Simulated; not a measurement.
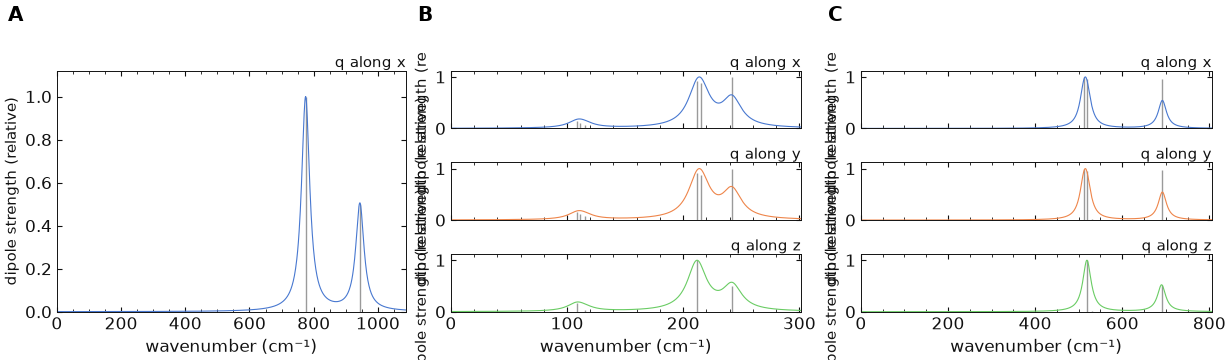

Each panel shows the polar optical modes, transverse and longitudinal, for each direction of approach to the zone centre for one of these solids: GaN, P6_3mc (No. 186), 11.8 Å³/atom; SiC, F-43m (No. 216), 10.5 Å³/atom; WBr₆, R-3 (No. 148), 37.9 Å³/atom.

Method: optical phonons of an insulator on the approach to the zone centre along x, y and z with the field of polar modes, imaginary frequencies are negative; plane waves with PAW datasets. Level: PBE, no spin polarisation.

Q: Match the panels to the solids.

A: A is SiC (strongest line at 774.8, highest clear line at 943.8 cm⁻¹); B is WBr₆ (strongest line at 211.8, highest clear line at 242.2 cm⁻¹); C is GaN (strongest line at 518.9, highest clear line at 692.1 cm⁻¹).

For GaN, limits of the calculation: response not fully shown to be converged on the k mesh.

For WBr₆, limits of the calculation: response not fully shown to be converged on the k mesh.

Cost: 3 timed runs behind this (PBE phonon) took 20 s to 18 min of wall time each, on 1 to 4 threads of Arm Neoverse V2 or Intel Xeon 6975P-C (Granite Rapids). The hosts were shared, and the program was a development build.
